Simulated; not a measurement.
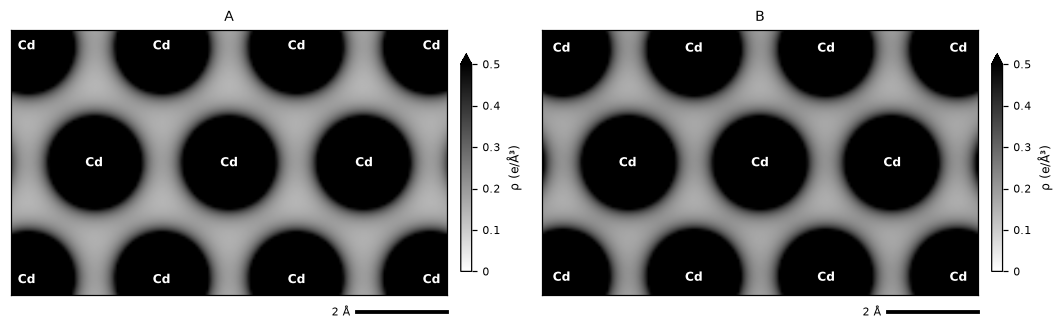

Cd. The valence charge density (pseudo) of two cells that differ in size, on the (001) plane of each (indices in the axes of the calculation cell), at one length scale and on one colour scale; one has 20.7 and the other 22.0 Å³ an atom.

Theory: DFT, PBEsol, PAW with the program's default frozen-core files, scalar-relativistic.

The density is the valence pseudo-density of a PAW calculation; it isn't the true density close to the nuclei.

Q: Which panel shows the smaller cell, and what does the compression change?

A: Panel B is the smaller cell, by 6 % in volume. From the larger cell to the smaller, the shortest Cd–Cd contact goes from 3.00 to 2.94 Å, and the density at its midpoint from 0.19 to 0.21 e/Å³; the pressure goes from −2.4 to 1.0 GPa.

Of two timed runs behind this (inputs of 2 atoms), the shorter took 3 s of wall time and the longer 3.2 s, on one thread of Intel Xeon 6975P-C (Granite Rapids). The hosts were shared with other jobs. The program was a development build.
